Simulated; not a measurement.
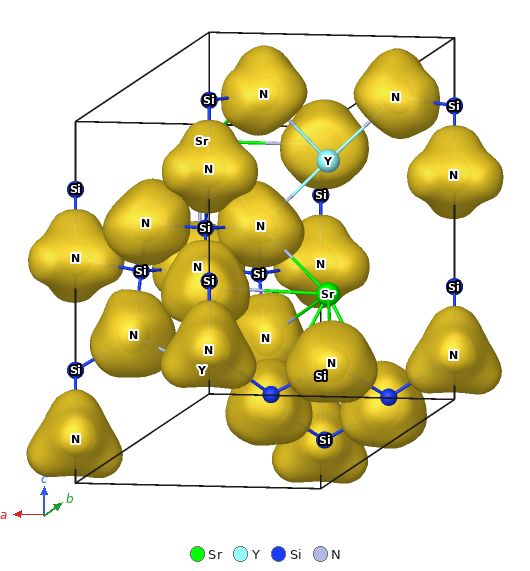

Figure. SrYSi$_{4}$N$_{7}$. Isosurface of the electron localisation function at 0.65 (yellow), seen at an oblique angle. Core shells and regions of very low density are left out. Sticks mark near contacts.

Space group P6₃mc.

Computed with DFT LDA, scalar-relativistic, plane waves, PAW.

The calculation's input:

```
crystal:
  lattice:
    - [5.9596454872, 0.0, 0.0]
    - [-2.9798227436, 5.1612043895, 0.0]
    - [0.0, 0.0, 9.7357733864]
  atoms:
    - { symbol: Sr, position: [0.3333333333, 0.6666666667, 0.3683200582] }
    - { symbol: Sr, position: [0.6666666667, 0.3333333333, 0.8683200582] }
    - { symbol: "Y", position: [0.3333333333, 0.6666666667, 0.7370684752] }
    - { symbol: "Y", position: [0.6666666667, 0.3333333333, 0.2370684752] }
    - { symbol: Si, position: [0.1733295122, 0.3466590243, 0.0464162276] }
    - { symbol: Si, position: [0.8266704878, 0.1733295122, 0.5464162276] }
    - { symbol: Si, position: [0.6533409757, 0.8266704878, 0.0464162276] }
    - { symbol: Si, position: [0.8266704878, 0.6533409757, 0.5464162276] }
    - { symbol: Si, position: [0.1733295122, 0.8266704878, 0.0464162276] }
    - { symbol: Si, position: [0.3466590243, 0.1733295122, 0.5464162276] }
    - { symbol: Si, position: [0.0, 0.0, 0.3120319431] }
    - { symbol: Si, position: [0.0, 0.0, 0.8120319431] }
    - { symbol: "N", position: [0.0216537373, 0.5108268687, 0.0985676069] }
    - { symbol: "N", position: [0.5108268687, 0.0216537373, 0.5985676069] }
    - { symbol: "N", position: [0.4891731313, 0.5108268687, 0.0985676069] }
    - { symbol: "N", position: [0.9783462627, 0.4891731313, 0.5985676069] }
    - { symbol: "N", position: [0.4891731313, 0.9783462627, 0.0985676069] }
    - { symbol: "N", position: [0.5108268687, 0.4891731313, 0.5985676069] }
    - { symbol: "N", position: [0.0, 0.0, 0.121724679] }
    - { symbol: "N", position: [0.0, 0.0, 0.621724679] }
    - { symbol: "N", position: [0.8465338293, 0.6930676586, 0.3729011138] }
    - { symbol: "N", position: [0.1534661707, 0.8465338293, 0.8729011138] }
    - { symbol: "N", position: [0.3069323414, 0.1534661707, 0.3729011138] }
    - { symbol: "N", position: [0.1534661707, 0.3069323414, 0.8729011138] }
    - { symbol: "N", position: [0.8465338293, 0.1534661707, 0.3729011138] }
    - { symbol: "N", position: [0.6930676586, 0.8465338293, 0.8729011138] }
basis:
  ecutwfc: 420
kpoints:
  mp_grid: { grid: [6, 6, 4] }
  band_path:
    path:
      - [[0.0, 0.0, 0.0], [0.5, 0.0, 0.0], [0.33333333, 0.33333333, 0.0], [0.0, 0.0, 0.0], [0.0, 0.0, 0.5], [0.5, 0.0, 0.5], [0.33333333, 0.33333333, 0.5], [0.0, 0.0, 0.5]]
      - [[0.5, 0.0, 0.5], [0.5, 0.0, 0.0]]
      - [[0.33333333, 0.33333333, 0.5], [0.33333333, 0.33333333, 0.0]]
    npoints: 10
hamiltonian:
  xc: lda
scf:
  occupations: { method: gaussian, width: 0.02 }
  n_extra_bands: 65
output:
  forces: true
  stress: true
  eigenvalues: true
  populations: true
  dos: { projected: true, de: 0.02, nscf_kmesh: { grid: [9, 9, 6] } }
  bader: false
  write_density: true
  write_potential: true
  elf: true
  volumetric_format: npy
```

Run with:

```sh
dft run input.yaml --threads 8 --pin off --max-ram 22528MiB --backend cpu --events-out ev --progress --plain --runs-dir out
```

Below, planes, directions and counts refer to the conventional cell (a = 5.96 Å, b = 5.96 Å, c = 9.74 Å, α = 90.00°, β = 90.00°, γ = 120.00°).

**Describe the localisation domains.**

At this value the surface marks out 14 regions on N in which the atom's valence shell and bonds are merged, counted in one cell of 26 atoms. Regions shared between cells count once. Along the contacts the grid gives the following. Si–N (1.69 Å): the ELF peaks at about 0.90 between the atoms. Y–N (2.27 Å): the ELF peaks at about 0.85 in the valence shell of N, 0.7 Å from its nucleus, and drops to about 0.20 between the two atoms: an ionic contact with no shared pair.

The LDA single point behind this (26 atoms in its input) took 1.9 min of wall time on 8 threads of Intel Xeon Platinum 8488C (Sapphire Rapids), with a peak memory of 3.7 GiB. The host was shared with other jobs. The program was a development build.
